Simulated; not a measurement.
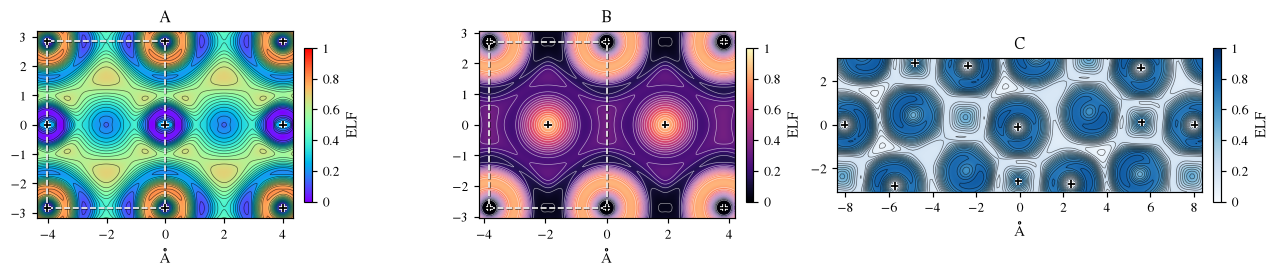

The ELF of 3 systems, each on a plane through atoms (crosses mark nuclei in the plane).

Method: DFT PBE, scalar-relativistic, plane waves, PAW.

System 1: Ni3Se4, the (111) plane of the conventional cell. Space group C2/m; computed without spin polarisation.

```
Ni Se
1.0
    -5.73338    0.00000  -10.53285
     0.00000   -3.67708    0.00000
    -3.19523    0.00000    5.32110
Ni Se
6 8
Cartesian
  -2.8667 -1.8385 -5.2664
  0.0000 0.0000 0.0000
  -5.2465 -1.8385 -6.5155
  -2.3798 0.0000 -1.2491
  -6.5488 0.0000 -3.9627
  -3.6821 -1.8385 1.3037
  -5.0139 -1.8385 -4.0889
  -2.1472 0.0000 1.1775
  -6.7814 0.0000 -6.3893
  -3.9147 -1.8385 -1.1229
  -6.7630 0.0000 -1.4964
  -3.8963 -1.8385 3.7700
  -5.0323 -1.8385 -8.9818
  -2.1657 0.0000 -3.7153
```

System 2: ZrAl3, the (110) plane of the conventional cell. Space group Pm-3m; a structure from a database of computed crystals, not necessarily the ambient phase; changed on purpose from its base cell (volume × 0.94); computed pressure about 7 GPa in this cell; computed without spin polarisation.

```
Zr Al
1.0
     4.02083    0.00000    0.00000
     0.00000    4.02083    0.00000
     0.00000    0.00000    4.02083
Zr Al
1 3
Direct
  0.00000 0.00000 0.00000
  0.00000 0.50000 0.50000
  0.50000 0.00000 0.50000
  0.50000 0.50000 0.00000
```

System 3: LaAg, the (101) plane of the conventional cell. Space group Pm-3m.

```
CELL_PARAMETERS angstrom
3.83064 0.00000 0.00000
0.00000 3.83064 0.00000
0.00000 0.00000 3.83064
ATOMIC_POSITIONS crystal
La 0.50000 0.50000 0.50000
Ag 0.00000 0.00000 0.00000
```

> Which map belongs to which system?

Panel A is system 2, ZrAl3: the plane holds Zr and Al. Zr–Al (2.84 Å): the ELF peaks at about 0.55 in the valence shell of Al, 1.0 Å from its nucleus, and is about 0.30 at the midpoint; no shared electron pair shows on this line. Panel B is system 3, LaAg: the plane holds La and Ag. La–Ag (3.32 Å): the ELF is about 0.15 at the midpoint; no localised pair shows between them. Panel C is system 1, Ni3Se4: the plane holds Ni and Se. Ni–Se (2.44 Å): the ELF is about 0.50 at the midpoint.

Wall times: PBE cell relaxation (2 atoms), 60 s on one thread of Arm Neoverse N1; PBE single point (2 runs, 4 to 7 atoms), 8.2 s to 2.5 min each on 1 to 8 threads (processor not recorded). Launch command of the longest: `dft run input.yaml --threads 8 --pin off --max-ram 22528MiB --backend cpu --events-out ev --progress --plain --runs-dir out`. Each time covers all that its run computed. Some hosts were shared with other jobs. The program was a development build.
